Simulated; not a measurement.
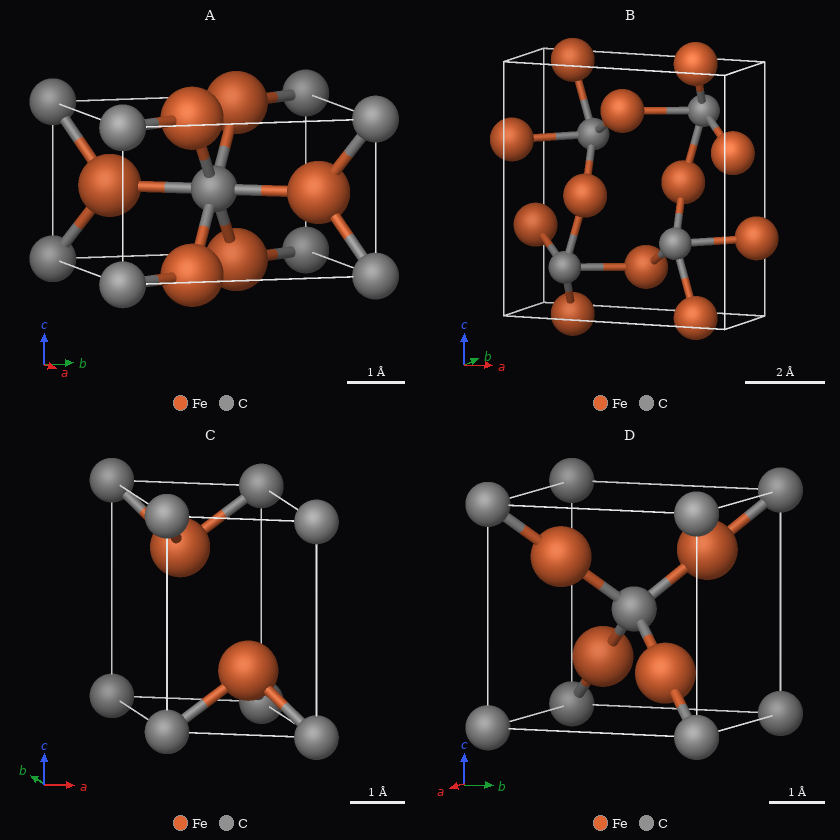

Four structures of Fe₂C, each relaxed to rest (conventional cells in solid outline, small ones repeated, each panel with its own scale). Method: DFT PBE, scalar-relativistic, plane waves, PAW, with collinear spins.

**Give the type and space group of each panel.**

A: 6 atoms a cell on a primitive orthorhombic lattice, Pnnm; B: 12 atoms a cell on a primitive orthorhombic lattice, Pnma; C: 3 atoms a cell on a primitive hexagonal lattice, P-3m1; D: cuprite (Cu₂O) type, Pn-3m.

**Which of these is lowest in energy, and how far above it do the others lie?**

A, then C (+99 meV/atom), B (+122 meV/atom) and D (+846 meV/atom), energies at zero smearing.

**Collect the results in a table.**

| panel | structure | E − E(lowest) (meV/atom) | volume (Å³/atom) | gap (eV) |
| --- | --- | --- | --- | --- |
| A | Pnnm | 0 | 9.4 | metal |
| C | P-3m1 | 99 | 9.6 | metal |
| B | Pnma | 122 | 8.7 | metal |
| D | Pn-3m | 846 | 12.0 | metal |

Some of these may be structure types tried for this composition rather than known phases, and the most stable form need not be among them. Gaps are taken on the k-mesh, the band path or extra points of each run.

Run times: 4 timed runs behind this (PBE cell relaxation; inputs of 3 to 12 atoms) took 99 s to 11 min of wall time each, on 1 to 4 threads of AMD EPYC 7R43 (Zen 3) or Intel Xeon 6975P-C (Granite Rapids), where recorded. Some hosts were shared with other jobs. The program was a development build.
